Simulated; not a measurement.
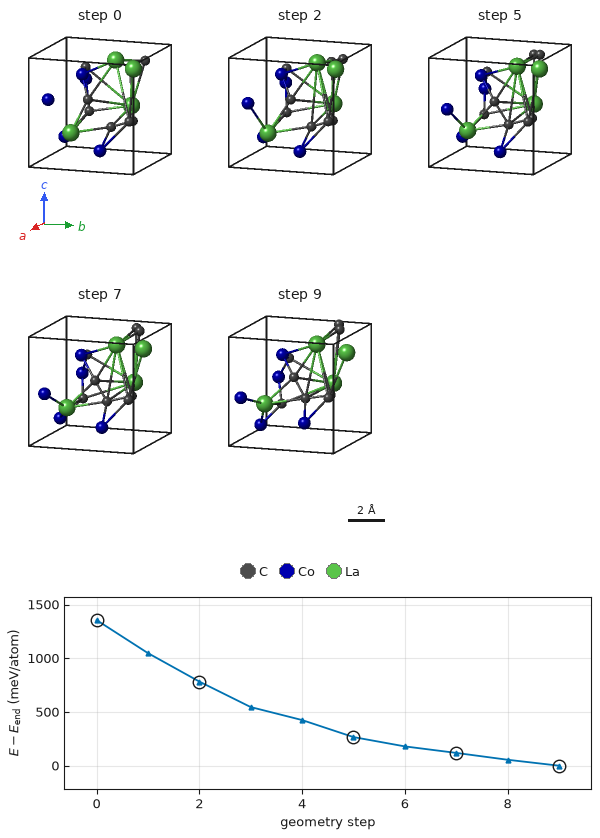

Frames of a relaxation of an amorphous cell of composition LaCoC$_{2}$ (coarse preliminary run), marked on the history of the run. A ball-and-stick model of the cell of the calculation, seen slightly off an axis.

These are results of DFT PBE, scalar-relativistic, plane waves, PAW, not measurements.

The input:
```yaml
crystal:
  lattice:
    - [6.3020270322, 0.0, 0.0]
    - [0.0, 6.3020270322, 0.0]
    - [0.0, 0.0, 6.3020270322]
  atoms:
    - { symbol: C, position: [0.8512531026, 0.9060374588, 0.4508584121] }
    - { symbol: C, position: [0.5144401867, 0.6114819461, 0.3178638556] }
    - { symbol: C, position: [0.2890299904, 0.8552577538, 0.8985358566] }
    - { symbol: C, position: [0.0761856962, 0.6378565541, 0.7756578164] }
    - { symbol: C, position: [0.2279821626, 0.2651311775, 0.7892128338] }
    - { symbol: C, position: [0.2509255934, 0.3082755746, 0.3915710556] }
    - { symbol: C, position: [0.5932057306, 0.4178616744, 0.5705762935] }
    - { symbol: C, position: [0.5162829758, 0.8193706583, 0.3866016276] }
    - { symbol: Co, position: [0.2954009081, 0.0887861091, 0.1522037791] }
    - { symbol: Co, position: [0.9997074689, 0.1848032104, 0.6310968081] }
    - { symbol: Co, position: [0.5038696803, 0.3325082567, 0.7781379535] }
    - { symbol: Co, position: [0.8985162804, 0.6433961207, 0.1732588287] }
    - { symbol: La, position: [0.9694408763, 0.9889383016, 0.9629661923] }
    - { symbol: La, position: [0.6166118557, 0.6918180818, 0.9553759559] }
    - { symbol: La, position: [0.6783473696, 0.2862759823, 0.273090301] }
    - { symbol: La, position: [0.2149326477, 0.6983963008, 0.4629231435] }
basis:
  ecutwfc: 420
kpoints:
  mp_grid: { grid: [1, 1, 1] }
hamiltonian:
  xc: pbe
scf:
  occupations: { method: gaussian, width: 0.1 }
  convergence: { dr2_threshold: 0.0001 }
output:
  forces: true
  stress: false
  eigenvalues: true
relax:
  adjacent_minimum: "off"
  f_tol: 0.3
  max_steps: 10
```

Run as
```bash
dft run input.yaml --threads 8 --pin off --max-ram 14336MiB --backend cpu --events-out ev --progress --plain --runs-dir out
```

Q: What happens along the run?

A: The relaxation stopped without meeting its thresholds, so the last structure isn't shown to be converged. It used up its limit of 10 steps. C4 moves most: 1.39 Å roughly along [0 1 3]. By element the largest moves are C 1.39 Å, Co 1.16 Å, La 0.80 Å. The cell stays as it was. Near-neighbour distances that change, for instance: C4–La16 2.190 → 3.359 Å, C4–La16 (another image) 4.435 → 3.291 Å, C6–La13 3.807 → 2.749 Å, C6–La16 2.510 → 3.449 Å. New near contacts form, among them: C1–C8 (2.22 → 1.44 Å), C2–C7 (2.07 → 1.41 Å), C3–C4 (2.07 → 1.30 Å), Co10–La16 (3.52 → 2.83 Å). Bond angles that change, for instance: C3–Co9–C6 171.1° → 125.3°, Co11–C7–La15 135.7° → 94.0°, Co9–C3–La16 155.9° → 116.3°. The energy falls by 1355 meV per atom in 9 geometry steps. The largest force component goes from 6.4 to 0.81 eV/Å. From step 0 to 2: C4 moves most (0.38 Å), energy −572 meV per atom. From step 2 to 5: C4 moves most (0.47 Å), energy −517 meV per atom. From step 5 to 7: C6 moves most (0.37 Å), energy −147 meV per atom. From step 7 to 9: Co9 moves most (0.39 Å), energy −119 meV per atom.

```
step  E − E(0), meV/atom  largest force component, eV/Å
   0                0.00                         6.3906
   1             -307.61                         4.5482
   2             -572.36                         4.3290
   3             -809.77                         3.8179
   4             -930.64                         7.7234
   5            -1089.13                         2.0499
   6            -1175.89                         1.1923
   7            -1236.55                         1.2608
   8            -1300.24                         0.8501
   9            -1355.39                         0.8096
```

Limits of the set-up: the periodic images lie only 6.3 Å apart, so the values are limited by the cell's size; an element that often carries a moment was run without spin polarisation.

Time and hardware: the PBE relaxation behind this (16 atoms in its input) lasted 6.9 s of wall time on 8 threads of Arm Neoverse V1, with a peak memory of 0.46 GiB. The host was shared, so the time is rough. The program was a development build.
